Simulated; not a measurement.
Al2Cu

```
CELL_PARAMETERS angstrom
4.15849 0.00000 0.00000
0.00000 4.15849 0.00000
0.00000 0.00000 2.90481
ATOMIC_POSITIONS crystal
Cu 0.00000 0.00000 0.00000
Al 0.00000 0.50000 0.50000
Al 0.50000 0.00000 0.50000
```

Space group P4/mmm; a cell that goes back to a database of computed crystals (as listed there, or changed since), not necessarily the ambient phase.

Level of theory: Kohn-Sham DFT of a periodic cell, RPBE, built-in PAW.

The density is the valence pseudo-density of a PAW calculation; it isn't the true density close to the nuclei.

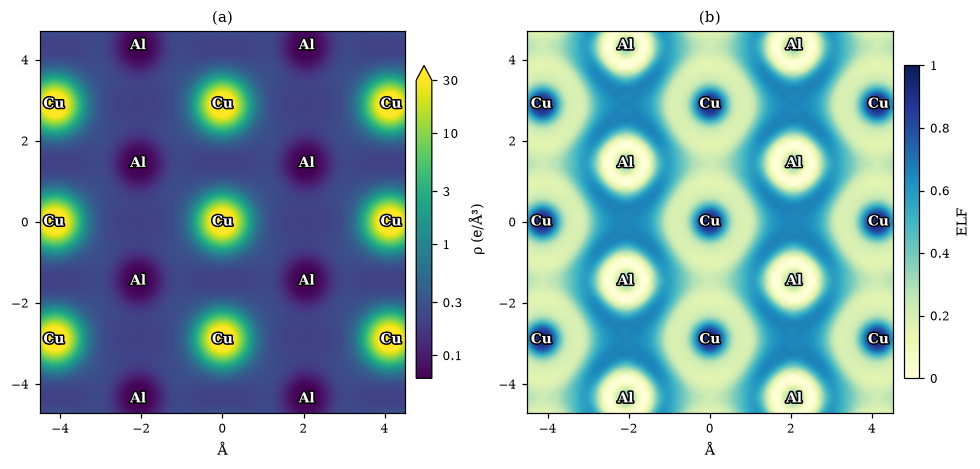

Figure 1. (a) valence pseudo-density; (b) electron localisation function on the (100) plane of the conventional cell.

### What does the map show?

The plane passes through Cu and Al nuclei. Al–Cu (2.54 Å): the density is about 0.29 e/Å³ at the midpoint; the ELF peaks at about 0.65 between the atoms. Between the atoms the lowest density in this plane is 0.2 e/Å³. The features right at Cu lie inside the PAW spheres, where the map follows smoothed inner orbitals and isn't to be read closely.

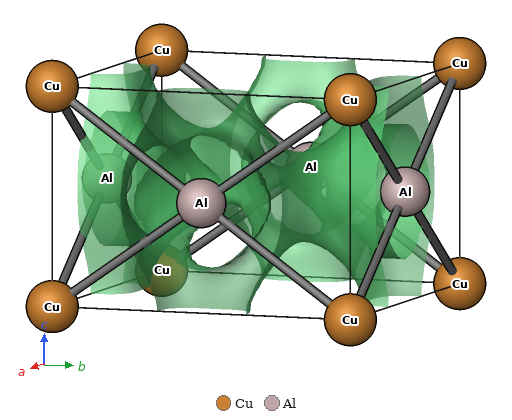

Figure 2. Isosurface of the ELF at 0.55 (green), seen slightly off an axis. Core shells and regions of very low density are left out. Sticks mark near contacts.

### Describe the localisation domains.

The ELF exceeds this value in one network that runs through the whole crystal, counted in one cell of 3 atoms. Any copies at cell faces, edges or corners count once.

### Does the calculation give a band gap?

It is metallic or semimetallic at this level of theory: no gap opens.

The RPBE cell relaxation behind this (3 atoms in its input) took 5.7 s (wall time) on 2 threads of Intel Xeon Platinum 8488C (Sapphire Rapids), with a peak memory of 0.44 GiB. Launch command: `dft run input.yaml --threads 2 --pin off --max-ram 5632MiB --backend cpu --events-out ev --progress --plain --runs-dir out`. The host was shared, and the program was a development build.
